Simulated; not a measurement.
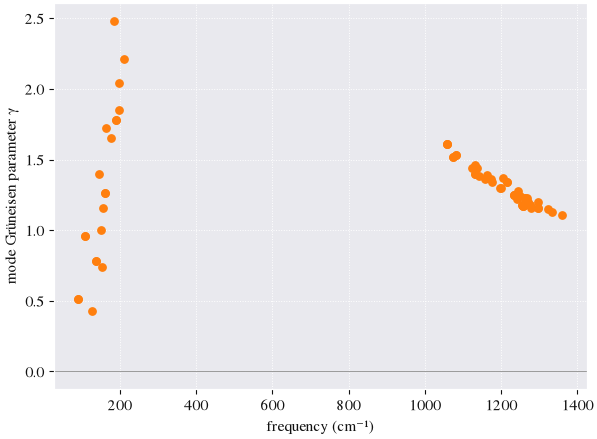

Plotted: mode Grüneisen parameters against frequency for NbH₂, space group Fm-3m (No. 225).

The given structure:
```
CELL_PARAMETERS angstrom
0.00000 2.28140 2.28140
2.28140 0.00000 2.28140
2.28140 2.28140 0.00000
ATOMIC_POSITIONS crystal
Nb 0.00000 0.00000 0.00000
H 0.25000 0.25000 0.25000
H 0.75000 0.75000 0.75000
```

Method: mode Grüneisen parameters, minus d ln(frequency) over d ln(volume), from cells at 0.98 and 1.02 times the rest volume with shape and atoms relaxed, modes matched by rank; plane waves with PAW datasets, Γ-centred k mesh. Level: PBE, no spin polarisation.

wave cutoff 420 eV; k mesh 16×16×16; occupations Fermi–Dirac; smearing width 0.15 eV; phonon method linear response; q mesh 4×4×4.

**What range do the mode Grüneisen parameters cover, and does any mode soften under pressure?**

They run from 0.43 to 2.48; none is negative, so every mode shown stiffens under compression.

Limits of the calculation: metal sensitive to the k mesh.

Wall-clock times: PBE single point (2 runs, 3 atoms), 1.1 to 1.5 s each; PBE cell relaxation (3 atoms), 5.3 s; PBE phonon run (3 runs), 6.4 to 7.1 min each. They ran on 2 threads (processor not recorded). Each time covers all that its run computed. The program was a development build.
